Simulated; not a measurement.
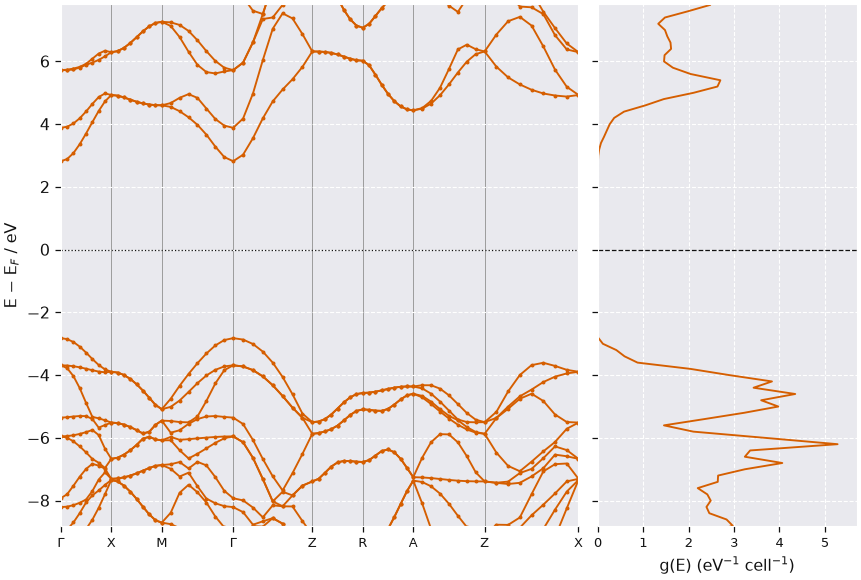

Band structure and density of states. Energies are counted from the Fermi level. The path runs straight from each named point to the next.

Which of these calculations gave it?
A. FeAgO2, space group R-3m (No. 166), 4 atoms in the cell; PBE
B. Sr3SnO, space group Pm-3m (No. 221), 5 atoms in the cell; PBE
C. SiO2, space group P4_2/mnm (No. 136), 6 atoms in the cell; PBE

C. The material is gapped. The gap along this path is 5.64 eV and direct: both edges lie at Γ. The top valence level at Γ is a single band, not degenerate (spin aside). The top valence band spans 2.7 eV and the lowest conduction band 3.5 eV. A primitive tetragonal lattice: the path Γ–X–M–Γ–Z–R–A–Z–X runs through the special points of its Brillouin zone.

Method: DFT, PBE, all-electron LAPW, scalar-relativistic, no spin polarisation, 5×5×8 k mesh, Fermi-Dirac smearing of 0.03 eV.

The cell is at 11 GPa in this functional.

Run times: 3 timed runs behind this (inputs of 4 to 6 atoms) needed 30 to 96 s of wall time each, on 1 to 2 threads (processor not recorded). The program was a development build.
